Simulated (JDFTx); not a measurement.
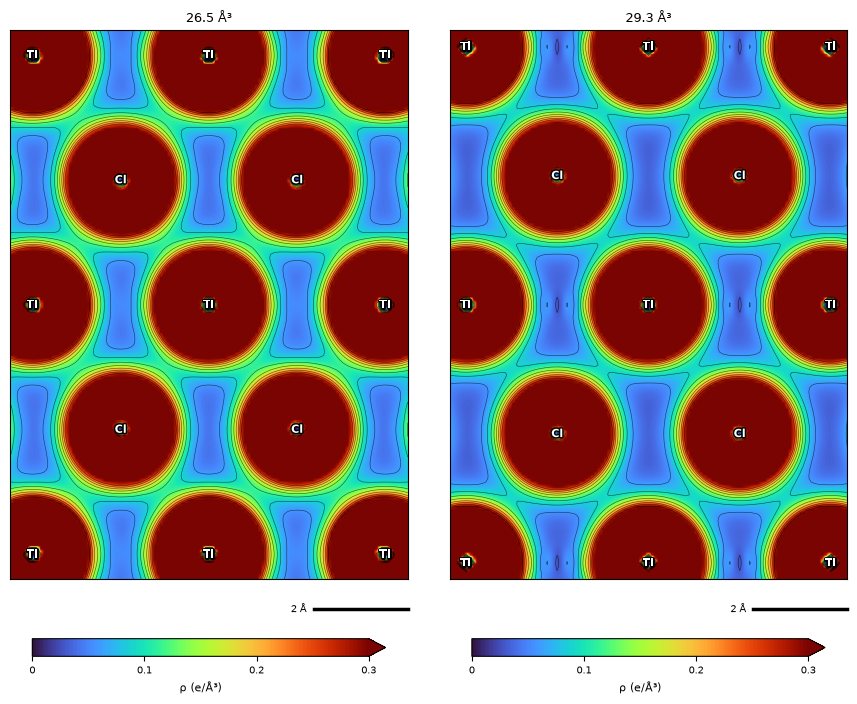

TlCl. The valence pseudo-density of cells scaled evenly to different volumes (given per atom above each panel), on the (101) plane of each (indices in the axes of the cell below), at one length scale and on one colour scale.

These are results of JDFTx, Kohn-Sham DFT of a periodic cell, PBEsol, PseudoDojo-SR-PBEsol-0.4.1-standard, not measurements.

The density is the valence pseudo-density of a pseudopotential calculation; it isn't the true density close to the nuclei.

The largest cell:

```xyz
2
Lattice="3.8845 0.0000 0.0000 0.0000 3.8845 0.0000 0.0000 0.0000 3.8845" Properties=species:S:1:pos:R:3 pbc="T T T"
Tl    0.0000    0.0000    0.0000
Cl    1.9422    1.9422    1.9422
```

| volume (Å³/atom) | Tl–Cl contact in the plane (Å) | ρ at its midpoint (e/Å³) | pressure (GPa) | gap on the mesh (eV) | 
| --- | --- | --- | --- | --- |
| 26.49 | 3.253 | 0.112 | 0.3 | 2.34 | 
| 27.05 | 3.275 | ? | ? | ? | 
| 29.31 | 3.364 | 0.091 | −2.2 | 2.47 | 

**What values belong in the row with question marks?**

Over the known rows ln ρ falls by 1.87 per Å of Tl–Cl distance (the line through the two), which gives 0.107 e/Å³ at 3.275 Å; the calculation gives 0.108 e/Å³. For the pressure, a straight line in volume between the neighbouring rows gives −0.2 GPa; the calculation gives −0.3. For the gap on the mesh, a straight line in volume between the neighbouring rows gives 2.37 eV; the calculation gives 2.37.

Run times: 3 timed runs behind this (PBEsol equation of state; inputs of 2 atoms) took 38 to 50 s of wall time each, on one thread of Arm Neoverse V1. Launch command: `jdftx -c 1 -i TlCl.in -o TlCl.out`. The hosts were shared with other jobs, which can slow a run.
